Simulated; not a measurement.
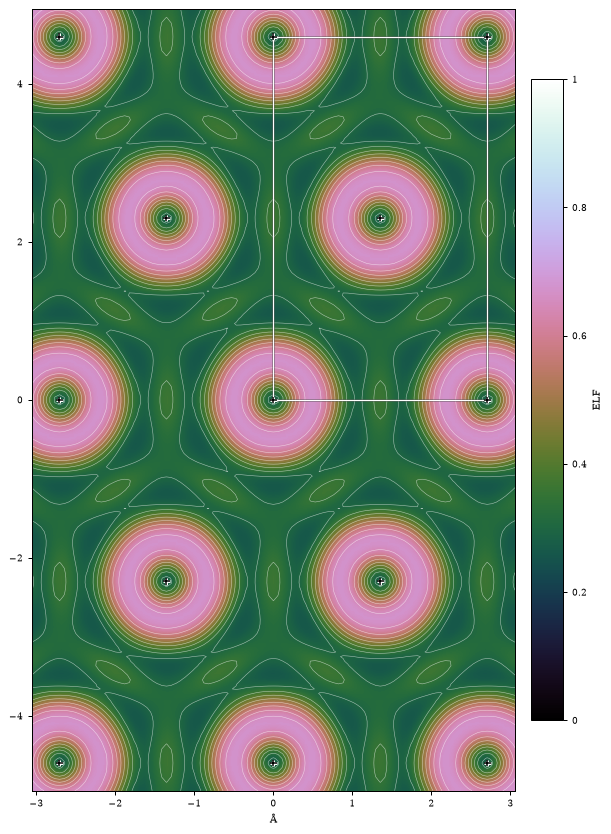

The electron localisation function on a plane through atoms (crosses mark nuclei in the plane).

All numbers below come from DFT PBEsol, scalar-relativistic, plane waves, PAW.

Candidates:
A. Ga2AsP, a = 3.60 Å, b = 3.60 Å, c = 22.93 Å, α = 90.00°, β = 90.00°, γ = 120.00°. Space group R3m; a cell that goes back to a database of computed crystals (as listed there, or changed since), not necessarily the ambient phase; not relaxed (largest force 1.2 eV/Å); computed pressure about 6 GPa in this cell.
B. InSe, a = 4.00 Å, b = 4.00 Å, c = 24.95 Å, α = 90.00°, β = 90.00°, γ = 120.00°. Space group R3m.
C. Ir, a = 2.71 Å, b = 2.71 Å, c = 3.72 Å, α = 90.00°, β = 90.00°, γ = 90.00°. Space group I4/mmm; changed on purpose from its base cell (strain -0.0300 x Voigt [1, 0, 0, 0, 0, 0], atoms carried along); computed pressure about 13 GPa in this cell; computed without spin polarisation.

Question: Which candidate gave the map?

Answer: Candidate C: Ir on the (101̄) plane of the conventional cell, which holds Ir. Ir–Ir (2.67 Å): the ELF is about 0.35 at the midpoint. Ir–Ir (2.71 Å): the ELF is about 0.35 at the midpoint.

Time and hardware: of two of the runs behind this (PBEsol single point), the shorter took 32 s of wall time and the longer 49 s, on one thread of Intel Xeon at 2.5 GHz (Skylake/Cascade Lake) or Intel Xeon at 2.7 GHz. The hosts were shared with other jobs. The program was a development build.
